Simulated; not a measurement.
# Run report: ZrB, single-point calculation

The run: single-point calculation of ZrB (Fm-3m, 2 atoms in the cell). Method and program: DFT, PBE, PAW with the program's default frozen-core files, fully relativistic files with spin-orbit coupling.

The structure derives from an entry of the Crystallography Open Database. It belongs to a series of runs on one base structure; here: spin-orbit coupling on, PAW files. Figures and captions count atoms from 1; the log counts them from 0 in places.

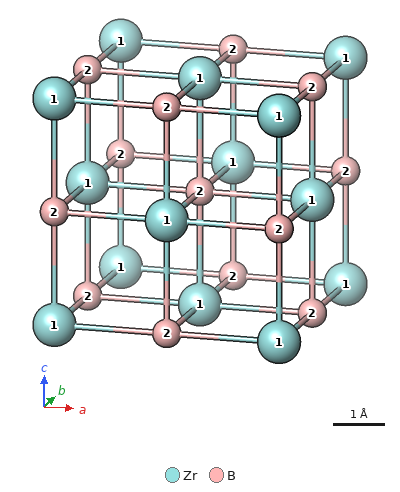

Fig. 1: The input geometry (ball-and-stick view of the cell 4 times as large as that of the calculation, set on its symmetry axes, seen slightly off an axis; atoms are numbered from 1 in the order of the input). An atom can appear more than once, as a periodic image.

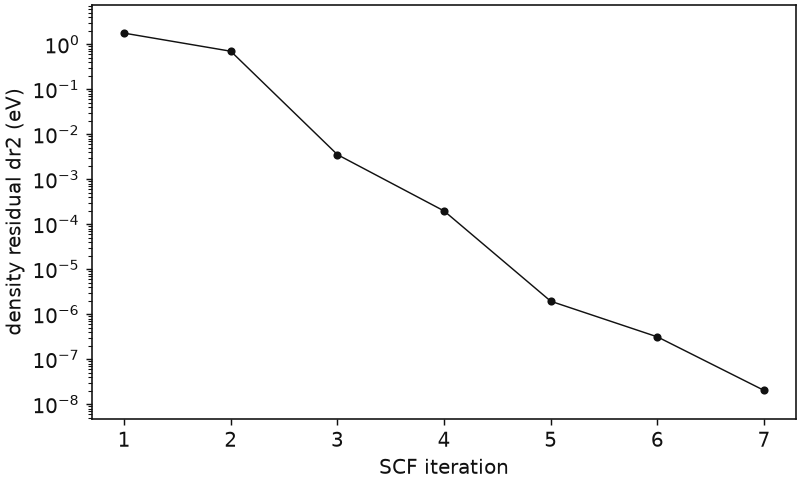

Fig. 2: Convergence of the self-consistent field: density residual dr2 against the SCF iteration. The residual falls at every step.

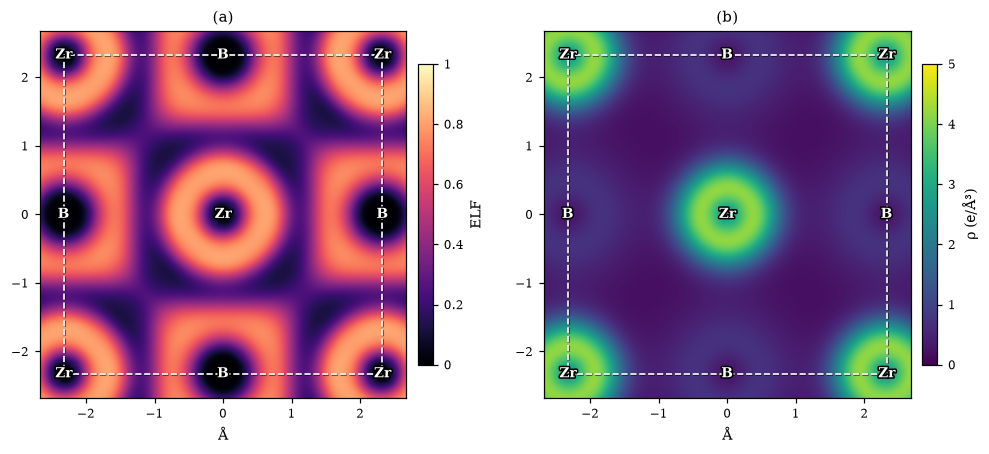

Fig. 3: (a) ELF; (b) valence electron density on the (010) plane of the conventional cell. Atoms in the plane: Zr and B. Zr–B (2.33 Å): ρ at the midpoint is about 0.47 e/Å³; the ELF peaks at about 0.70 in the valence shell of B, 0.7 Å from its nucleus, and drops to about 0.25 between the two atoms; no shared pair; the contact is polar. Away from the nuclei the density in this plane falls to 0.19 e/Å³ at its lowest. The strong features right at Zr lie inside the PAW spheres (semicore, d or f shells) and say nothing about bonding. The fields are those of the smooth PAW valence density.

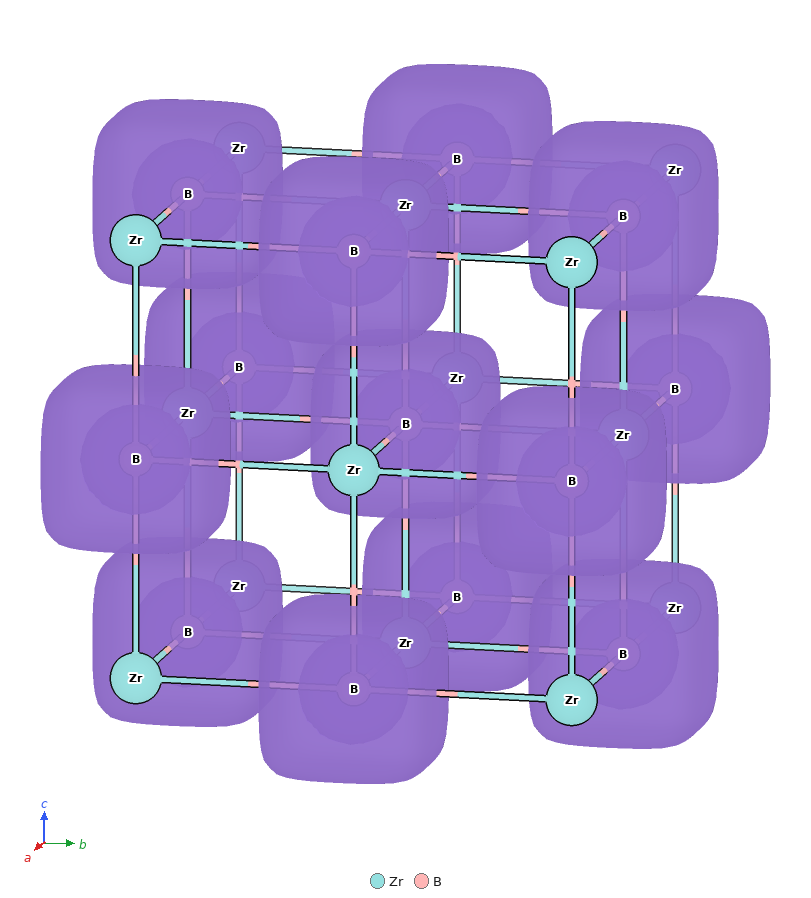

Fig. 4: Isosurface of the ELF at 0.6 (purple), seen slightly off an axis. Core shells and regions of very low density are left out. Sticks mark near contacts. The outline is the cell set on symmetry axes. Profiles from the grid: Zr–B (2.33 Å): the ELF peaks at about 0.70 in the valence shell of B, 0.7 Å from its nucleus, and drops to about 0.25 between the two atoms (no shared pair; the contact is polar).

The input and output of the run follow.

Input file:
```yaml
crystal:
  lattice:
    - [0.0, 2.325, 2.325]
    - [2.325, 0.0, 2.325]
    - [2.325, 2.325, 0.0]
  atoms:
    - { symbol: Zr, position: [0.0, 0.0, 0.0] }
    - { symbol: B, position: [0.5, 0.5, 0.5] }
kpoints:
  mp_grid: { grid: [14, 14, 14] }
  band_path:
    path:
      - [0.0, 0.0, 0.0]
      - [0.5, 0.0, 0.5]
      - [0.625, 0.25, 0.625]
      - [0.375, 0.375, 0.75]
      - [0.0, 0.0, 0.0]
      - [0.5, 0.5, 0.5]
      - [0.5, 0.25, 0.75]
      - [0.5, 0.0, 0.5]
    npoints: 5
scf:
  occupations: { method: fermi_dirac, width: 0.05 }
hamiltonian:
  xc: pbe
  pseudopotentials: { kind: paw_fr }
output:
  forces: true
  stress: true
  eigenvalues: true
  efg: { contact_densities: true }
  write_density: true
  write_potential: true
  elf: true
  volumetric_format: npy
magnetization:
  noncollinear: true
  spin_orbit: true
```

Launch command:
```bash
dft run input.yaml --threads 1 --pin off --max-ram 2048MiB --backend cpu --events-out ev --progress --plain --runs-dir out
```

The program's output:
```
Engine: dft, aarch64-unknown-linux-gnu
Pseudopotentials: kind: paw_fr
Pseudopotential: Zr, paw_fr, valence charge 12, recommended cutoff 420 eV (normal), Zr.paw#standard-fr
Pseudopotential: B, paw_fr, valence charge 3, recommended cutoff 420 eV (normal), B.paw#standard-fr
Functional definition: PBE
  parameter kappa = 0.804
  parameter beta = 0.06672455060314922
  exchange = pbe_x(kappa = kappa, mu = beta*pi^2/3)
  correlation = pbe_c(beta = beta)
non-collinear run that drives no moment, with spin-orbit: no starting moment large enough to seed its density (crystal.atoms[].spin), no starting occupations that ask for one, no magnetisation constraint and no magnetic field, so the semilocal B_xc is pinned to zero
Crystal: 2 atoms, lattice volume = 25.136 Å³
Basis set: ecut = 420 eV, 531 PW (Γ), exchange–correlation on 48×48×48 points (8 copies of the dense FFT grid, shifted against one another)
Bands: 24, of which v1, the nominal top of the filled ones, is band 15 counted from 1 (14 counted from 0)
Symmetry: 48 space group operations + 48 with time reversal
Magnetic group: BNS 225.117 (UNI 1619), of the structure as read, at distance tolerance 2.9e-5 Å
k-points: 104 of 2744
Projection manifold: j_resolved (fully-relativistic pseudo-atomic orbitals)
Non-local potential: Zr, projectors of the file, l = 0: 3, l = 1: 4, l = 2: 4, l = 3: 4
Non-local potential: B, projectors of the file, l = 0: 2, l = 1: 4, l = 2: 2
PAW form: soft (Blöchl's): semilocal exchange-correlation on the pseudo side does not see the compensation charge
PAW one-centre angular grid: Zr, 590 points (default); XC on 64 Gauss nodes
PAW one-centre angular grid: B, 110 points (default); XC on 64 Gauss nodes
Initial density: superposition of atomic densities (chi_scale 0.1, normalization cell, long waves kept (reshape's long-wave potential 0.00 eV rms))
Initial wavefunctions: pseudopotential atomic-orbital guess
Functional: x = pbe(κ = 0.804, μ = 0.2195149727645171), c = pbe(β = 0.06672455060314922)
SCF iter   1: F=—  HF=-4341.533569 eV  |F-HF|=—  |Δ(HF+E_count)|=         —  Δρ=6.83e-2  dr2=1.77e0  dr2_m=0.00e0 (ungated)  ethr=3.10e-3  |M|=0.00e0 ∫|m|=0.00e0 μB  |m|>n=0.0e0 m-floor=0.0e0 τ_xc=0.0e0  β_m=0.30  ⟨swp⟩=5.8  Hψ=6173  notcnv=0  defer=12
preconditioner: auto → none  [metal: Δε(μ)=0.030 eV  Ē_g=18.234 eV  σ=0.050 eV  W_gap=0.15  n_scr=8 (ndim 8)  ℏωp=26.7 eV  f_vac=0.000  D(μ)=1.03/eV (n_scr^D=14)  sad-step TF]
SCF iter   2: F=—  HF=-4341.192381 eV  |F-HF|=—  |Δ(HF+E_count)|=   3.41e-1  Δρ=4.36e-2  dr2=7.01e-1  dr2_m=0.00e0 (ungated)  ethr=3.10e-3  |M|=0.00e0 ∫|m|=0.00e0 μB  |m|>n=0.0e0 m-floor=0.0e0 τ_xc=0.0e0  β_m=0.54  ⟨swp⟩=2.0  Hψ=1971  notcnv=0  defer=312
SCF iter   3: F=—  HF=-4340.978045 eV  |F-HF|=—  |Δ(HF+E_count)|=   2.14e-1  Δρ=5.11e-3  dr2=3.52e-3  dr2_m=0.00e0 (ungated)  ethr=3.10e-3  |M|=0.00e0 ∫|m|=0.00e0 μB  |m|>n=0.0e0 m-floor=0.0e0 τ_xc=0.0e0  β_m=0.71  ⟨swp⟩=2.0  Hψ=1773  notcnv=0  defer=312
SCF iter   4: F=—  HF=-4340.979446 eV  |F-HF|=—  |Δ(HF+E_count)|=   1.40e-3  Δρ=9.66e-4  dr2=1.97e-4  dr2_m=0.00e0 (ungated)  ethr=2.35e-5  |M|=0.00e0 ∫|m|=0.00e0 μB  |m|>n=0.0e0 m-floor=0.0e0 τ_xc=0.0e0  β_m=0.73  ⟨swp⟩=2.1  Hψ=1963  notcnv=0  defer=304
SCF iter   5: F=—  HF=-4340.979409 eV  |F-HF|=—  |Δ(HF+E_count)|=   3.76e-5  Δρ=1.01e-4  dr2=1.94e-6  dr2_m=0.00e0 (ungated)  ethr=1.31e-6  |M|=0.00e0 ∫|m|=0.00e0 μB  |m|>n=0.0e0 m-floor=0.0e0 τ_xc=0.0e0  β_m=0.86  ⟨swp⟩=2.0  Hψ=1434  notcnv=0  defer=304
SCF iter   6: F=—  HF=-4340.979409 eV  |F-HF|=—  |Δ(HF+E_count)|=   1.05e-7  Δρ=3.70e-5  dr2=3.13e-7  dr2_m=0.00e0 (ungated)  ethr=6.67e-10  |M|=0.00e0 ∫|m|=0.00e0 μB  |m|>n=0.0e0 m-floor=0.0e0 τ_xc=0.0e0  β_m=0.70  ⟨swp⟩=13.1  Hψ=8981  notcnv=0
SCF iter   7: F=-4340.979409 eV  HF=-4340.979409 eV  |F-HF|=1.30e-8  |Δ(HF+E_count)|=   1.39e-7  Δρ=9.49e-6  dr2=2.02e-8  dr2_m=0.00e0 (ungated)  ethr=6.67e-10  |M|=0.00e0 ∫|m|=0.00e0 μB  |m|>n=0.0e0 m-floor=0.0e0 τ_xc=0.0e0  ⟨swp⟩=7.9  Hψ=6994  notcnv=0
SCF 1 converged in 7 iterations: F = -4340.979409 eV  dr2 = 2.02e-8
  greatest PAW one-centre occupation: 0.996 electrons in one spin orbital (limit 2), on the Zr atom at site 0 (counted from 0), in its partial waves of l = 0
NSCF: frozen V_eff on 36 k-points
SCF converged after 7 iterations
Magnetization: |M| = 0.0000 μB,  M = (+0.0000, +0.0000, +0.0000) μB
Absolute magnetization: 0.0000 μB (∫|m|)
  site 0: m = (+0.0000, +0.0000, +0.0000) μB, |m| = 0.0000 μB  (R = 0.96 Å)
  site 1: m = (+0.0000, +0.0000, +0.0000) μB, |m| = 0.0000 μB  (R = 0.96 Å)
Free energy (F): -4340.979409 eV
Harris-Foulkes:  -4340.979409 eV  (|F-HF|=1.30e-8)
Internal energy: -4340.970557 eV  (E = F + TS)
E sigma→0 (E₀):  -4340.974983 eV
Entropy (-TS):   -0.008852 eV (-4.426 meV/atom)
Fermi energy:    14.546045 eV
--- Per-component energies (eV) ---
  E_band       = -42.025991
  E_kinetic    = 388.584082
  E_local      = -561.415487  (includes V_loc(G=0)·N_el)
  E_nonlocal   = 92.690873
  E_hartree    = 177.375680
  E_xc         = -196.845767
  E_vxc        = -233.156599  (∫ρ·V_xc dr)
  E_paw        = -3033.733433  (= ΣΔE_a)
  E_vpaw       = -83.478272  (= ΣTr[D̂ρ^β])
  E_aug_tail   = 0.000018  (compensation charges beyond the density's cutoff)
  E_ewald      = -1207.626524
  E_smearing   = -0.008852  (= −TS)
  E_closure    = 0.000000  (closes the sum)
  Σ components = -4340.979409   (vs F -4340.979409, Δ=0.00e0)
--- Forces (eV/Å), atoms counted from 1 ---
  atom   1  Zr    -0.00000000     0.00000000    -0.00000000
  atom   2  B      0.00000000    -0.00000000    -0.00000000
  max |Σ_I F_I| component: 1.01e-29 eV/Å
--- Stress (GPa, compression-positive) ---
       34.738527      -0.000000      -0.000000
       -0.000000      34.738527       0.000000
        0.000000       0.000000      34.738527
  P = ⅓ Tr σ = 34.7385 GPa (347.385 kbar)
--- PAW observables at the nuclei: V_zz in 10²¹ V/m², potentials from the cell's mean, atoms counted from 1 ---
  atom   1  Zr V_zz =    -0.000000   η = 0.0000   by run symmetry: forbidden
            electrostatic potential = -5933.240570 V   contact ρ = 491224.289434 e/Å³
  atom   2  B  V_zz =    -0.000000   η = 0.0000   by run symmetry: forbidden
            electrostatic potential = -334.346755 V   contact ρ = 489.229460 e/Å³
--- Band table (eV; the first three rows and the last of 104) ---
  k-point 0: bands = ["-32.1916", "-32.1916", "-11.1613", "-11.1613", "-9.3825", "-9.3825", "-9.3825", "-9.3825", "6.2350", "6.2350", "16.4608", "16.4608", "16.4608", "16.4608", "16.5308", "16.5308", "18.2661", "18.2661", "18.2661", "18.2661", "18.3312", "18.3312", "18.4001", "18.4001"]
  k-point 1: bands = ["-32.1857", "-32.1857", "-11.1791", "-11.1791", "-9.4205", "-9.4205", "-9.3874", "-9.3874", "6.3756", "6.3756", "16.0455", "16.0455", "16.3693", "16.3693", "16.4326", "16.4326", "17.2628", "17.2628", "17.3073", "17.3073", "18.6061", "18.6061", "19.7083", "19.7083"]
  k-point 2: bands = ["-32.1691", "-32.1691", "-11.2311", "-11.2311", "-9.5224", "-9.5224", "-9.4012", "-9.4012", "6.7788", "6.7788", "15.1528", "15.1528", "15.6521", "15.6521", "15.6910", "15.6910", "17.2645", "17.2645", "17.2882", "17.2882", "18.9621", "18.9621", "21.2574", "21.2574"]
  k-point 103: bands = ["-32.0300", "-32.0300", "-11.6230", "-11.6230", "-10.0245", "-10.0245", "-9.8253", "-9.8253", "8.9924", "8.9924", "13.4776", "13.4776", "13.7045", "13.7045", "13.7594", "13.7594", "19.2118", "19.2118", "20.2762", "20.2762", "21.5090", "21.5090", "22.8154", "22.8154"]
```

File rho_z.tsv:
```
# z_ang	rho[e/angstrom^3]	m_x[e/angstrom^3]	m_y[e/angstrom^3]	m_z[e/angstrom^3]	m_norm[e/angstrom^3]
# format = dft-planar-average/11
# lattice	0.000000000	2.325000000	2.325000000
# lattice	2.325000000	0.000000000	2.325000000
# lattice	2.325000000	2.325000000	0.000000000
# sites	2
# site	40	0.000000000	0.000000000	0.000000000
# site	5	2.325000000	2.325000000	2.325000000
0.000000	9.453078e-1	0.000000e0	0.000000e0	0.000000e0	0.000000e0
0.137002	9.378879e-1	0.000000e0	0.000000e0	0.000000e0	0.000000e0
0.274004	9.086618e-1	0.000000e0	0.000000e0	0.000000e0	0.000000e0
0.411006	8.454979e-1	0.000000e0	0.000000e0	0.000000e0	0.000000e0
0.548008	7.476927e-1	0.000000e0	0.000000e0	0.000000e0	0.000000e0
0.685010	6.325051e-1	0.000000e0	0.000000e0	0.000000e0	0.000000e0
0.822012	5.255385e-1	0.000000e0	0.000000e0	0.000000e0	0.000000e0
0.959014	4.454365e-1	0.000000e0	0.000000e0	0.000000e0	0.000000e0
1.096016	3.961276e-1	0.000000e0	0.000000e0	0.000000e0	0.000000e0
1.233017	3.699922e-1	0.000000e0	0.000000e0	0.000000e0	0.000000e0
1.370019	3.565047e-1	0.000000e0	0.000000e0	0.000000e0	0.000000e0
1.507021	3.491802e-1	0.000000e0	0.000000e0	0.000000e0	0.000000e0
1.644023	3.466408e-1	0.000000e0	0.000000e0	0.000000e0	0.000000e0
1.781025	3.491802e-1	0.000000e0	0.000000e0	0.000000e0	0.000000e0
1.918027	3.565047e-1	0.000000e0	0.000000e0	0.000000e0	0.000000e0
2.055029	3.699922e-1	0.000000e0	0.000000e0	0.000000e0	0.000000e0
2.192031	3.961276e-1	0.000000e0	0.000000e0	0.000000e0	0.000000e0
2.329033	4.454365e-1	0.000000e0	0.000000e0	0.000000e0	0.000000e0
2.466035	5.255385e-1	0.000000e0	0.000000e0	0.000000e0	0.000000e0
2.603037	6.325051e-1	0.000000e0	0.000000e0	0.000000e0	0.000000e0
2.740039	7.476927e-1	0.000000e0	0.000000e0	0.000000e0	0.000000e0
2.877041	8.454979e-1	0.000000e0	0.000000e0	0.000000e0	0.000000e0
3.014043	9.086618e-1	0.000000e0	0.000000e0	0.000000e0	0.000000e0
3.151045	9.378879e-1	0.000000e0	0.000000e0	0.000000e0	0.000000e0
```

File v_z.tsv:
```
# z_ang	v_es[eV]	v_tot[eV]	b_x[eV]	b_y[eV]	b_z[eV]
# format = dft-planar-average/11
# xc	pbe
# density_cutoff_ev	1680
# datasets	Zr=:simpson_from_first_knot:soft	B=:simpson_from_first_knot:soft
# lattice	0.000000000	2.325000000	2.325000000
# lattice	2.325000000	0.000000000	2.325000000
# lattice	2.325000000	2.325000000	0.000000000
# sites	2
# site	40	0.000000000	0.000000000	0.000000000
# site	5	2.325000000	2.325000000	2.325000000
0.000000	-1.039593e0	-1.444922e1	0.000000e0	0.000000e0	0.000000e0
0.137002	-6.791245e-1	-1.405925e1	0.000000e0	0.000000e0	0.000000e0
0.274004	3.584656e-1	-1.292167e1	0.000000e0	0.000000e0	0.000000e0
0.411006	1.945345e0	-1.114558e1	0.000000e0	0.000000e0	0.000000e0
0.548008	3.904410e0	-8.908028e0	0.000000e0	0.000000e0	0.000000e0
0.685010	5.990905e0	-6.478442e0	0.000000e0	0.000000e0	0.000000e0
0.822012	7.799551e0	-4.300922e0	0.000000e0	0.000000e0	0.000000e0
0.959014	8.928188e0	-2.822857e0	0.000000e0	0.000000e0	0.000000e0
1.096016	9.245676e0	-2.225505e0	0.000000e0	0.000000e0	0.000000e0
1.233017	8.991816e0	-2.318172e0	0.000000e0	0.000000e0	0.000000e0
1.370019	8.544885e0	-2.741931e0	0.000000e0	0.000000e0	0.000000e0
1.507021	8.177642e0	-3.171331e0	0.000000e0	0.000000e0	0.000000e0
1.644023	8.040576e0	-3.348512e0	0.000000e0	0.000000e0	0.000000e0
1.781025	8.177642e0	-3.171331e0	0.000000e0	0.000000e0	0.000000e0
1.918027	8.544885e0	-2.741931e0	0.000000e0	0.000000e0	0.000000e0
2.055029	8.991816e0	-2.318172e0	0.000000e0	0.000000e0	0.000000e0
2.192031	9.245676e0	-2.225505e0	0.000000e0	0.000000e0	0.000000e0
2.329033	8.928188e0	-2.822857e0	0.000000e0	0.000000e0	0.000000e0
2.466035	7.799551e0	-4.300922e0	0.000000e0	0.000000e0	0.000000e0
2.603037	5.990905e0	-6.478442e0	0.000000e0	0.000000e0	0.000000e0
2.740039	3.904410e0	-8.908028e0	0.000000e0	0.000000e0	0.000000e0
2.877041	1.945345e0	-1.114558e1	0.000000e0	0.000000e0	0.000000e0
3.014043	3.584656e-1	-1.292167e1	0.000000e0	0.000000e0	0.000000e0
3.151045	-6.791245e-1	-1.405925e1	0.000000e0	0.000000e0	0.000000e0
```

Results in brief:

| quantity | value |
| --- | --- |
| outcome | converged |
| space group (tolerance 0.01 Å) | Fm-3m (225) |
| electrons treated | 15 |
| free energy | −4340.9794 eV |
| Fermi energy | 14.546 eV |
| net moment of the cell | 0.00 μB |
| integrated absolute moment | 0.00 μB |
| pressure | 34.74 GPa |
| field gradient V_zz (10²¹ V/m²) | zero at all sites |
| largest force (length of the vector) | under 0.001 eV/Å |
| hardware | 1 thread of Arm Neoverse V1, 24 GiB of memory available, shared host |
| wall time | 26 s |
| peak memory | 0.55 GiB |

Remarks:

The cell is under a pressure of 35 GPa at this level, so it is not at its equilibrium volume.
